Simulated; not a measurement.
The coordinates of a crystal:

```
Li Cl O
1.0
     3.90834    0.00000    0.00000
     0.00000    3.90834    0.00000
     0.00000    0.00000    3.90834
Li Cl O
3 1 1
Direct
  0.00000 0.50000 0.50000
  0.50000 0.00000 0.50000
  0.50000 0.50000 0.00000
  0.00000 0.00000 0.00000
  0.50000 0.50000 0.50000
```

Question: What would you see if this were drawn?

Answer: The structure is one of Li₃ClO. Space group Pm-3m (No. 221), lattice primitive cubic. Its structure type: cubic antiperovskite. The cell comprises 1 formula unit: 3 Li, 1 Cl, 1 O. Around each Li lie four Cl and two O in a distorted octahedral arrangement (2.76 Å to Cl, 1.95 Å to O). Cl is surrounded by twelve Li in a cuboctahedral arrangement at 2.76 Å. Each O atom is coordinated by six Li in an octahedral arrangement at 1.95 Å. The bonds build a three-dimensional framework.

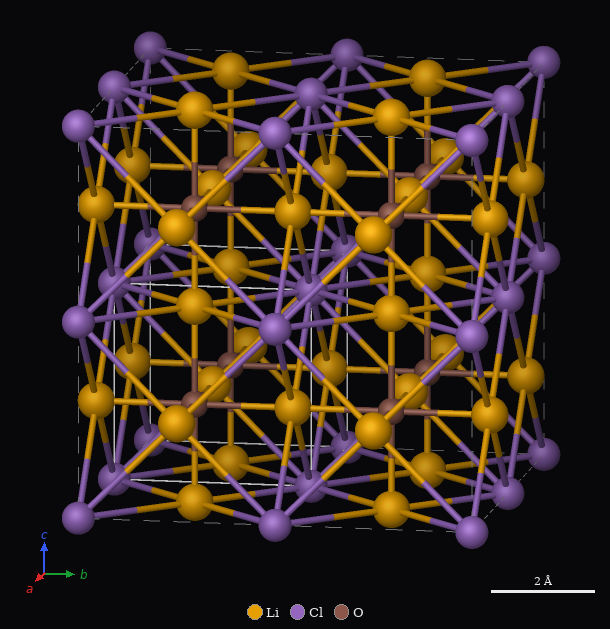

An orthographic ball-and-stick view of the structure, slightly off an axis. One conventional unit cell is drawn solid; the view covers 2×2×2 cells.

Starting structure: a structure listed in the Materials Project. Earlier steps of the study may have refined or changed the cell and positions. It went into a calculation with the program.

A run of the PBEsol single point behind this (5 atoms in its input) took 0.51 s of wall time on 4 threads of Arm Neoverse V2, with a peak memory of 0.31 GiB. Launch command: `dft run input.yaml --threads 4 --pin off --max-ram 9216MiB --backend cpu --events-out ev --progress --plain --runs-dir out`. The host was shared, and the program was a development build.
